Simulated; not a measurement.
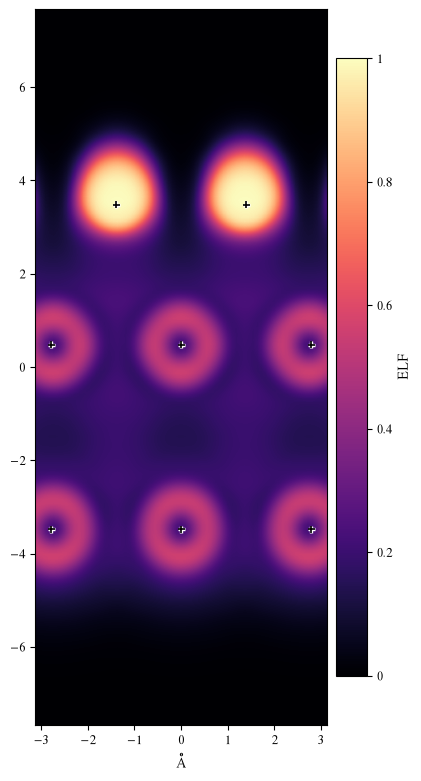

The electron localisation function on a plane through atoms (crosses mark nuclei in the plane).

Computed with DFT PBE, scalar-relativistic, plane waves, PAW.

Candidates:
A. Co, a = 2.49 Å, b = 2.49 Å, c = 4.03 Å, α = 90.00°, β = 90.00°, γ = 120.00°. Space group P6₃/mmc; spin-polarised.
B. HPd$_{4}$ (slab), a = 2.79 Å, b = 2.79 Å, c = 24.91 Å, α = 90.00°, β = 90.00°, γ = 90.00°. Computed without spin polarisation.
C. BP, a = 3.23 Å, b = 3.23 Å, c = 5.36 Å, α = 90.00°, β = 90.00°, γ = 120.00°. Space group P6₃mc; a structure from a database of computed crystals, not necessarily the ambient phase; changed on purpose from its base cell (volume × 1.03, shape and atoms relaxed); computed pressure about −5 GPa in this cell.

### Which system is this?

Candidate B: HPd$_{4}$ on the (010) plane of the calculation cell, a cut from vacuum to vacuum, which holds Pd and H. Pd–Pd (2.79 Å): the ELF is about 0.20 at the midpoint: no shared electron pair shows on this line.

Cost: 3 timed runs behind this (inputs of 2 to 5 atoms) took 9.6 to 63 s of wall time each, on one thread of AMD EPYC 9R45 (Zen 5). Of these: PBE fixed-volume relaxation (4 atoms), 9.6 s; PBE relaxation (5 atoms), 63 s. This isn't a like-for-like benchmark. The hosts were shared, so the times are rough. The program was a development build.
